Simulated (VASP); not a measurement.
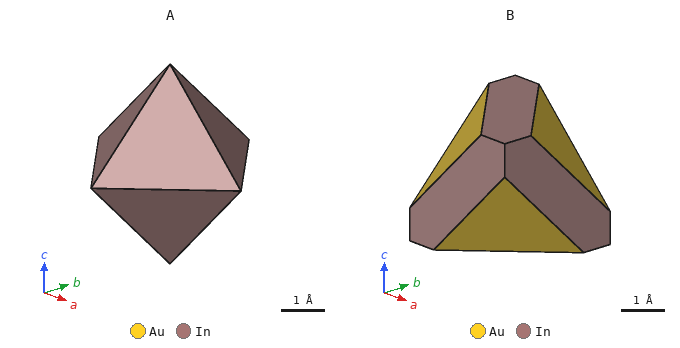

Computed Voronoi cells of the 2 sites of this structure, drawn to one scale and in one orientation; each face has the colour of the neighbour behind it.

In2Au, space group Fm-3m (No. 225), a = 6.706 Å, b = 6.706 Å, c = 6.706 Å, α = 90.00°, β = 90.00°, γ = 90.00°

```tsv
site	Wyckoff	x	y	z
Au	4a	0.0000	0.0000	0.0000
In	8c	0.2500	0.2500	0.7500
```

Origin: the end point of a relaxation with VASP Kohn-Sham DFT of a periodic cell, PBE, VASP PAW PBE potentials, materialsproject in VASP.

**Which cell belongs to which site?**

A is Au (8 faces above 1 % of the solid angle, 21.2 Å³, facing only In); B is In (10 faces above 1 % of the solid angle, 27.1 Å³, facing In 50 %, Au 50 %).

Run time: the PBE cell relaxation behind this (3 atoms in its input) needed 2.6 min of wall time on one MPI rank of Intel Xeon Platinum 8259CL (Skylake/Cascade Lake). The host was shared with other jobs.
